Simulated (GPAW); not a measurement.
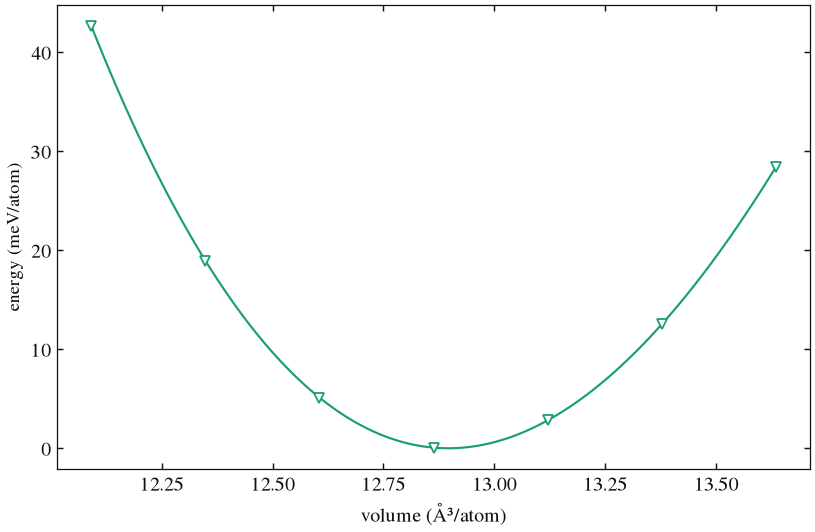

The figure shows the energy against volume for SiRh, space group P2_13 (No. 198).

Structure:
```
Rh Si
1.0
     4.68608    0.00000    0.00000
     0.00000    4.68608    0.00000
     0.00000    0.00000    4.68608
Rh Si
4 4
Direct
  0.15329 0.15329 0.15329
  0.34671 0.84671 0.65329
  0.65329 0.34671 0.84671
  0.84671 0.65329 0.34671
  0.84190 0.84190 0.84190
  0.65810 0.15810 0.34190
  0.34190 0.65810 0.15810
  0.15810 0.34190 0.65810
```

Calculation (GPAW 26.7.0): PAW DFT in plane waves, on a grid or in atomic orbitals, no spin polarisation; energies at scaled volumes of the given cell, shape and fractions fixed, counted from the fit's minimum, third-order Birch-Murnaghan fit. Level: PBE with D3.

k mesh 4×4×4; occupations Fermi–Dirac; smearing width 0.05 eV; potentials GPAW PAW data sets (gpaw data 1.2.1); wave cutoff 600 eV; program settings basis pw.

**What equilibrium volume and bulk modulus follow from the curve?**

A third-order Birch–Murnaghan fit gives V0 = 12.90 Å³/atom, B0 = 240 GPa and B′ = 4.9.

Note: shape and atomic fractions are frozen while scaling, which makes layered, chain and framework solids too stiff.

The PBE+D3 equation of state behind this (8 atoms in its input) took 7.5 min of wall time on one thread of AMD EPYC 7B13 (Zen 3). The host was shared with other jobs, which can slow a run.
